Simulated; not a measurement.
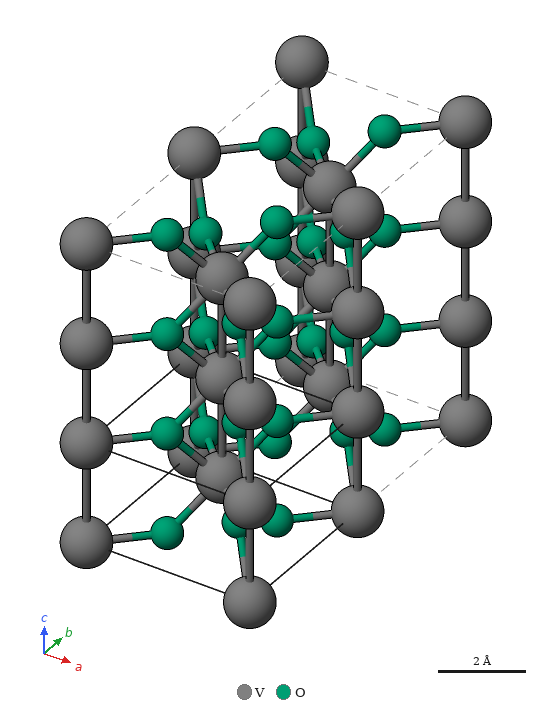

The image is a ball-and-stick drawing of a crystal, viewed from a general direction. The conventional unit cell (solid box) is repeated to 1×2×3 cells. Cell: a = 4.509 Å, b = 4.509 Å, c = 2.757 Å, α = 90.00°, β = 90.00°, γ = 90.00°.

Caption:

The structure is one of VO2. The structure has P4_2/mnm (No. 136) symmetry and a primitive tetragonal lattice. The structure is of the kind named rutile. With Z = 2, the cell contains 2 V, 4 O. Taking every contact within bonding distance, one finds V 8 and O 3.

Provenance: a structure based on an entry of the Crystallography Open Database. The geometry comes from a coarse first relaxation with DFT LDA, scalar-relativistic, plane waves, PAW.

Cost: a run of the LDA cell relaxation behind this (6 atoms in its input) took 21 s of wall time on 4 threads of Intel Xeon at 2.7 GHz, with a peak memory of 0.47 GiB. The host was shared with other jobs. The program was a development build.
